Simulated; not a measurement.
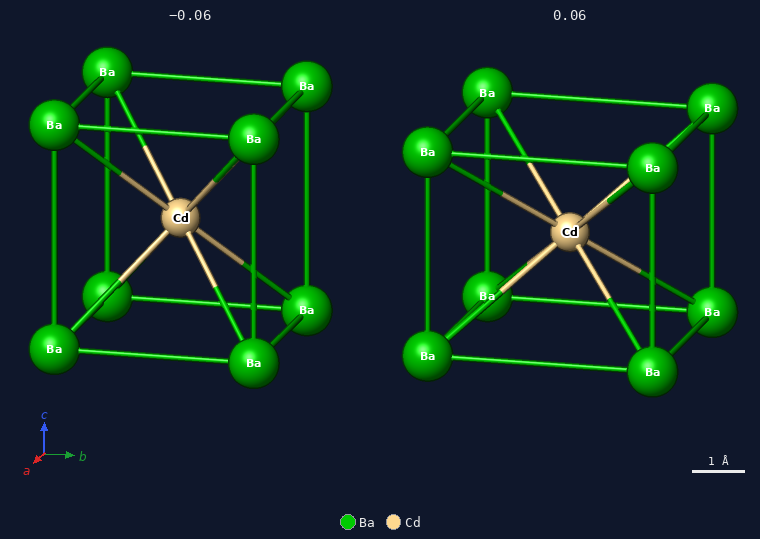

A crystal of BaCd (set up in Pm-3m), under biaxial strain in the a–b plane (c relaxed, atoms fixed by symmetry), with energies (extrapolated to zero smearing) counted from the relaxed crystal, which is the row at zero. The picture shows the first and the last member. Style: ball-and-stick. Shown: the cell of the calculation, slightly off an axis.

Computed with an electronic-structure code: DFT PBE, scalar-relativistic, plane waves, PAW. Settings: plane-wave cutoff 420 eV; k-point mesh 10 × 10 × 10; occupations gaussian; smearing width 0.1 eV; no spin polarisation; force threshold 0.008 eV/Å.

| strain | energy (meV/atom) | a (Å) | c (Å) |
| --- | --- | --- | --- |
| −0.06 | 32.29 | 4.009 | 4.514 |
| −0.04 | 14.53 | 4.094 | 4.409 |
| −0.02 | 3.60 | 4.179 | 4.332 |
| 0.0 | 0.00 | 4.264 | 4.264 |
| 0.02 | ? | ? | ? |
| 0.04 | 14.24 | 4.435 | 4.158 |
| 0.06 | 31.84 | 4.520 | 4.105 |

Question: Fill in the missing row.

Answer: A parabola through three neighbouring rows (0.0, 0.04, 0.06) gives, with Lagrange weights, (0.3333)(0.00) + (1.0000)(14.24) + (−0.3333)(31.84) = 3.63 meV/atom. The calculation gives 3.49 meV/atom (a = 4.350 Å, c = 4.207 Å). The estimate is 0.14 meV/atom too high. From the first member to the last: Ba–Ba 4.009 → 4.520 Å, Ba–Ba 4.514 → 4.105 Å, Ba–Cd 3.623 → 3.799 Å.

The whole series:

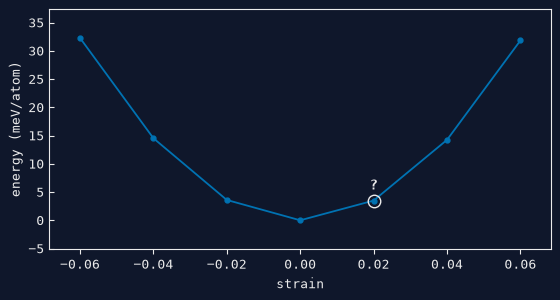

Wall times with 2 atoms in the input, where recorded: PBE single point, 5.2 s; PBE cell relaxation (6 runs), 41 to 53 s each. They ran on one thread (processor not recorded). Launch command: `dft run input.yaml --threads 1 --pin off --max-ram 1331MiB --backend cpu --events-out ev --progress --plain --runs-dir out`. Each time covers all that its run computed. The program was a development build.
